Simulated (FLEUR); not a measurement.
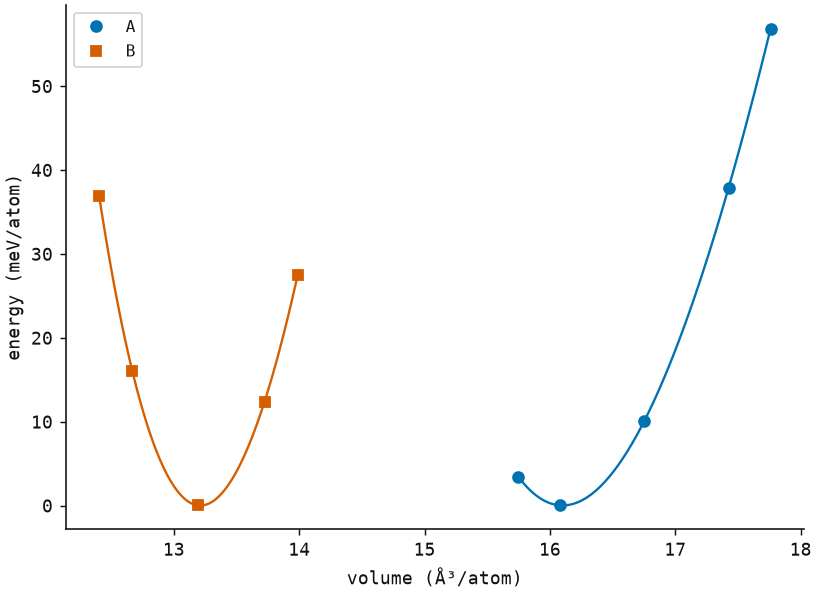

The figure compares two calculations of the energy against volume, each curve from its own zero. The first is for AlAu, space group Pm-3m (No. 221).

The cell holds 2 atoms.

How it was computed, with FLEUR MaX-R8.1 (later development tree): all-electron LAPW DFT, no spin polarisation; energies at scaled volumes of the given cell, shape and fractions fixed, counted from the fit's minimum, third-order Birch-Murnaghan fit. Level: r2SCAN.

- k mesh: 8×8×8
- occupations: Fermi–Dirac
- smearing width: 0.05 eV
- potentials: all electron
- program settings: basis FLAPW, kmax 4.41 1/bohr

In the second, Au is replaced by Rh on all its sites, which gives AlRh in the same structure.

Q: Which of A and B is the second calculation, and what did the change do?

A: B. The equilibrium volume falls from 16.10 to 13.21 Å³/atom (−18 %) and the bulk modulus rises from 134 to 214 GPa (+60 %).

For AlAu, limits of the calculation: spin-orbit coupling left out, heavy elements.

V0 and the bulk modulus come from third-order Birch–Murnaghan fits.
